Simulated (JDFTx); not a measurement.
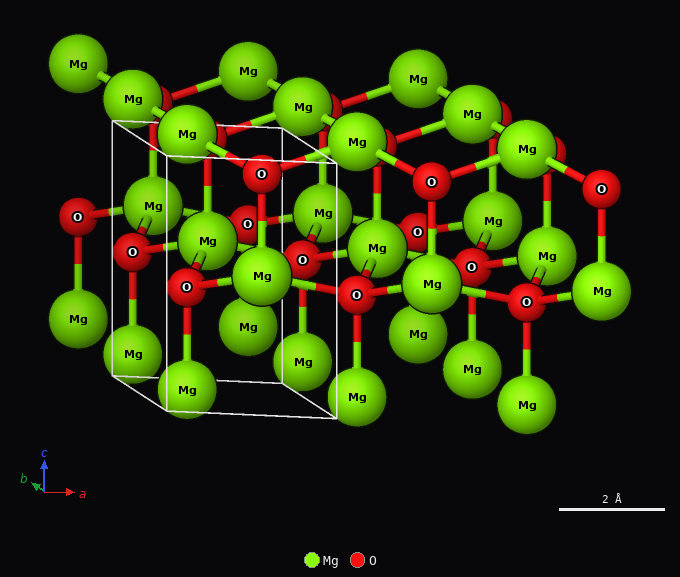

**Figure 1.** The input geometry (ball-and-stick view of the cell of the calculation, repeated 3 × 3 × 1, seen slightly off an axis).

## Run report: MgO, single-point calculation at one volume of an equation of state

The run: single-point calculation at one volume of an equation of state of MgO (4 atoms in the cell). Method and program: Kohn-Sham DFT of a periodic cell, PBE, PseudoDojo-SR-PBE-0.5-standard, no spin polarisation (JDFTx 1.7.0 (patched build)).

The structure derives from a Materials Project entry. It belongs to a series of runs on one base structure; here: volume scaled by 1.0.

Log:
```
*************** JDFTx 1.7.0 (patched build) ***************

Input parsed successfully to the following command list (including defaults):
[... the input with its defaults ...]

---------- Setting up symmetries ----------

Found 24 point-group symmetries of the bravais lattice
Found 12 space-group symmetries with basis
Applied RMS atom displacement 3.60891e-10 bohrs to make symmetries exact.

---------- Initializing the Grid ----------
R =
[      6.25081     -3.12541            0  ]
[            0      5.41336            0  ]
[            0            0      9.41628  ]
unit cell volume = 318.627
G =
[    1.00518    0.58034         -0  ]
[          0    1.16068          0  ]
[          0         -0   0.667268  ]
Minimum fftbox size, Smin = [  52  52  80  ]
Chosen fftbox size, S = [  54  54  80  ]

---------- Initializing tighter grid for wavefunction operations ----------
R =
[      6.25081     -3.12541            0  ]
[            0      5.41336            0  ]
[            0            0      9.41628  ]
unit cell volume = 318.627
G =
[    1.00518    0.58034         -0  ]
[          0    1.16068          0  ]
[          0         -0   0.667268  ]
Minimum fftbox size, Smin = [  40  40  56  ]
Chosen fftbox size, S = [  40  40  56  ]

---------- Exchange Correlation functional ----------
Initalized PBE GGA exchange.
Initalized PBE GGA correlation.

---------- Setting up pseudopotentials ----------
Width of ionic core gaussian charges (only for fluid interactions / plotting) set to 0

Reading pseudopotential file 'pseudo/Mg.upf':
  'Mg' pseudopotential, 'PBE' functional
  Generated using ONCVPSP code by D. R. Hamann
  10 valence electrons, 3 orbitals, 4 projectors, 1001 radial grid points, with lMax = 1
    2S    l: 0   occupation:  2.0   eigenvalue: -2.934267
    2P    l: 1   occupation:  6.0   eigenvalue: -1.713025
    3S    l: 0   occupation:  2.0   eigenvalue: -0.172924
  Core radius for overlap checks: 1.50 bohrs.

Reading pseudopotential file 'pseudo/O.upf':
  'O' pseudopotential, 'PBE' functional
  Generated using ONCVPSP code by D. R. Hamann
  6 valence electrons, 2 orbitals, 5 projectors, 936 radial grid points, with lMax = 2
    2S    l: 0   occupation:  2.0   eigenvalue: -0.880572
    2P    l: 1   occupation:  4.0   eigenvalue: -0.331869
  Core radius for overlap checks: 1.39 bohrs.

Initialized 2 species with 4 total atoms.

Folded 1 k-points by 9x9x6 to 486 k-points.

---------- Setting up k-points, bands, fillings ----------
Adding inversion symmetry to k-mesh for non-inversion-symmetric unit cell.
Reduced to 48 k-points under symmetry.
Computing the number of bands and number of electrons
Calculating initial fillings.
nElectrons:  32.000000   nBands: 23   nStates: 48

----- Setting up reduced wavefunction bases (one per k-point) -----
average nbasis = 4141.698 , ideal nbasis = 4142.388

---------- Setting up ewald sum ----------
Optimum gaussian width for ewald sums = 2.162690 bohr.
Real space sum over 1089 unit cells with max indices [  5  5  4  ]
Reciprocal space sum over 2873 terms with max indices [  6  6  8  ]

---------- Allocating electronic variables ----------
Initializing wave functions:  linear combination of atomic orbitals
Note: number of bands (23) exceeds available atomic orbitals (18)
Mg pseudo-atom occupations:   s ( 2 2 )  p ( 6 )
O pseudo-atom occupations:   s ( 2 )  p ( 4 )
	FillingsUpdate:  mu: +0.495988729  nElectrons: 32.000000
LCAOMinimize: Iter:   0  F: -150.5528154365379407  |grad|_K:  6.865e-03  alpha:  1.000e+00
	FillingsUpdate:  mu: +0.334507963  nElectrons: 32.000000
LCAOMinimize: Iter:   1  F: -150.8629765927976791  |grad|_K:  1.740e-03  alpha:  3.622e-01  linmin: -2.935e-01  cgtest:  8.430e-01
LCAOMinimize: Encountered beta<0, resetting CG.
[... 7 lines of inner loops ...]
LCAOMinimize: Iter:   5  F: -150.8793988486989974  |grad|_K:  1.602e-07  alpha:  9.845e-01  linmin:  1.634e-02  cgtest: -1.064e-01
	FillingsUpdate:  mu: +0.297263085  nElectrons: 32.000000
LCAOMinimize: Iter:   6  F: -150.8793988489907179  |grad|_K:  2.985e-08  alpha:  9.085e-01  linmin:  1.655e-03  cgtest:  6.324e-02
LCAOMinimize: Converged (|Delta F|<1.000000e-06 for 2 iters).

-------- Electronic minimization -----------
Will mix electronic density at each iteration.
	FillingsUpdate:  mu: +0.297263085  nElectrons: 32.000000
	FillingsUpdate:  mu: +0.279314521  nElectrons: 32.000000
SCF: Cycle:  0   F: -150.976749802728335   dF: -9.735e-02   |Residual|: 3.059e-01   |deigs|: 7.923e-02
	FillingsUpdate:  mu: +0.220414746  nElectrons: 32.000000
SCF: Cycle:  1   F: -151.056292447383782   dF: -7.954e-02   |Residual|: 4.208e-02   |deigs|: 3.685e-02
	FillingsUpdate:  mu: +0.229744845  nElectrons: 32.000000
SCF: Cycle:  2   F: -151.057958668520314   dF: -1.666e-03   |Residual|: 1.717e-02   |deigs|: 5.356e-03
	FillingsUpdate:  mu: +0.232911903  nElectrons: 32.000000
SCF: Cycle:  3   F: -151.057991653915394   dF: -3.299e-05   |Residual|: 5.585e-03   |deigs|: 3.390e-03
	FillingsUpdate:  mu: +0.232218865  nElectrons: 32.000000
SCF: Cycle:  4   F: -151.058008418242025   dF: -1.676e-05   |Residual|: 1.937e-03   |deigs|: 9.009e-04
	FillingsUpdate:  mu: +0.232646006  nElectrons: 32.000000
SCF: Cycle:  5   F: -151.058010596160671   dF: -2.178e-06   |Residual|: 2.643e-04   |deigs|: 3.527e-04
	FillingsUpdate:  mu: +0.232701014  nElectrons: 32.000000
SCF: Cycle:  6   F: -151.058010673098238   dF: -7.694e-08   |Residual|: 1.409e-04   |deigs|: 5.989e-05
	FillingsUpdate:  mu: +0.232689717  nElectrons: 32.000000
SCF: Cycle:  7   F: -151.058010695096584   dF: -2.200e-08   |Residual|: 4.067e-05   |deigs|: 5.031e-05
	FillingsUpdate:  mu: +0.232680976  nElectrons: 32.000000
SCF: Cycle:  8   F: -151.058010697065640   dF: -1.969e-09   |Residual|: 1.306e-05   |deigs|: 4.744e-05
	FillingsUpdate:  mu: +0.232681506  nElectrons: 32.000000
SCF: Cycle:  9   F: -151.058010697266411   dF: -2.008e-10   |Residual|: 2.404e-06   |deigs|: 4.091e-05
	FillingsUpdate:  mu: +0.232681843  nElectrons: 32.000000
SCF: Cycle: 10   F: -151.058010697303473   dF: -3.706e-11   |Residual|: 2.132e-06   |deigs|: 3.505e-05
SCF: Converged (|Delta E|<1.000000e-09 for 2 iters).

Setting wave functions to eigenvectors of Hamiltonian

# Stress tensor in Cartesian coordinates [Eh/a0^3]:
[ -0.000107027            0            0  ]
[            0 -0.000107027            0  ]
[            0            0 -0.000113136  ]

# Ionic positions in lattice coordinates:
ion Mg   0.666666666666667   0.333333333333333   0.502159740000000 1
ion Mg   0.333333333333333   0.666666666666667   0.002159740000000 1
ion O   0.666666666666667   0.333333333333333   0.902440260000000 1
ion O   0.333333333333333   0.666666666666667   0.402440260000000 1

# Forces in Cartesian coordinates:
force Mg   0.000000000000000   0.000000000000000   0.000112982571353 1
force Mg  -0.000000000000000  -0.000000000000000   0.000112982571353 1
force O  -0.000000000000000  -0.000000000000000  -0.000142315474484 1
force O   0.000000000000000   0.000000000000000  -0.000142315474484 1

# Energy components:
   Eewald =      -83.5302084508046789
       EH =       49.6682863429857306
     Eloc =     -142.9444822027968485
      Enl =      -41.4153618394772280
      Exc =      -24.4457871708732917
 Exc_core =        1.0336806798858458
       KE =       90.5758619437770136
-------------------------------------
     Etot =     -151.0580106973034731
       TS =        0.0000000000000036
-------------------------------------
        F =     -151.0580106973034731

IonicMinimize: Iter:   0  F: -151.058010697303473  |grad|_K:  7.370e-05
IonicMinimize: Converged (|grad|_K<1.000000e-04).

#--- Lowdin population analysis ---
# oxidation-state Mg +1.530 +1.530
# oxidation-state O -1.381 -1.381

Dumping 'run.eigStats' ...
	eMin: -2.458691 at state 0 ( [ +0.000000 +0.000000 +0.000000 ] spin 0 )
	HOMO: +0.184302 at state 0 ( [ +0.000000 +0.000000 +0.000000 ] spin 0 )
	mu  : +0.232682
	LUMO: +0.312574 at state 0 ( [ +0.000000 +0.000000 +0.000000 ] spin 0 )
	eMax: +0.790451 at state 0 ( [ +0.000000 +0.000000 +0.000000 ] spin 0 )
	HOMO-LUMO gap: +0.128273
	Optical gap  : +0.128273 at state 0 ( [ +0.000000 +0.000000 +0.000000 ] spin 0 )
Done!
```

The run was set up as follows.

Input file:
```
lattice \
    6.2508114831    -3.1254057416     0.0000000000 \
    0.0000000000     5.4133615386     0.0000000000 \
    0.0000000000     0.0000000000     9.4162816677
coords-type Lattice
ion Mg     0.6666666667     0.3333333333     0.5021597400 1
ion Mg     0.3333333333     0.6666666667     0.0021597400 1
ion O      0.6666666667     0.3333333333     0.9024402600 1
ion O      0.3333333333     0.6666666667     0.4024402600 1

ion-species pseudo/Mg.upf
ion-species pseudo/O.upf
elec-cutoff 42 336
elec-ex-corr gga-PBE
kpoint-folding 9 9 6
elec-smearing Fermi 0.0018374661
elec-n-bands 23
electronic-SCF nIterations 100 energyDiffThreshold 1e-09
electronic-minimize nIterations 30 energyDiffThreshold 1e-7
forces-output-coords Cartesian

dump-name run.$VAR
dump End Ecomponents EigStats BandEigs Kpoints Forces Stress ElecDensity Dtot KEdensity
```

Command:
```bash
jdftx -c 1 -i MgO.in -o MgO.out
```

Key numbers:

- outcome: converged
- space group (tolerance 0.01 Å): P6₃mc (186)
- electrons treated: 32
- free energy: −4110.4979 eV
- gap on the k-point mesh: 3.49 eV
- pressure: 3.21 GPa
- largest force (length of the vector): 0.007 eV/Å
- hardware: 1 thread of Arm Neoverse V2, 24 GiB of memory available, shared host
- wall time: 2.4 min
- peak memory: 0.26 GiB
